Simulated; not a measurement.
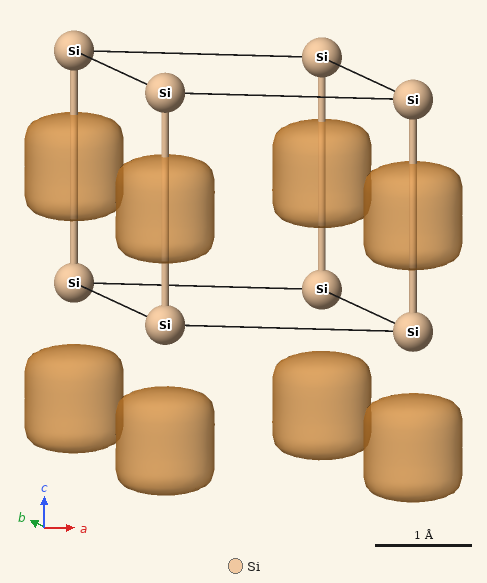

Figure. Si. Isosurface of the electron localisation function at 0.75 (orange), seen slightly off an axis. Only the valence region is drawn (cores and ρ < 0.01 e/Å³ removed). Sticks mark near contacts.

Space group P6/mmm; a cell that goes back to a database of computed crystals (as listed there, or changed since), not necessarily the ambient phase.

All numbers below come from Kohn-Sham DFT of a periodic cell, HSE06, built-in PAW.

Core electrons are frozen (PAW), and the valence fields are smoothed inside the atomic spheres.

Identify the bonds, lone pairs and shells in this picture.

The ELF exceeds this value in one region between bonded Si–Si atoms, counted in one cell of 1 atoms. Regions shared between cells count once. Along the contacts the grid gives the following. Si–Si (2.47 Å): the ELF peaks at about 0.90 between the atoms.

Does the calculation give a band gap?

It is metallic or semimetallic at this level of theory: no gap opens.

Cost: a run of the HSE06 band structure behind this took 30 s (wall time) on one NVIDIA H100 GPU, with 2 threads of AMD EPYC 7R13 (Zen 3). The host was shared, and the program was a development build.
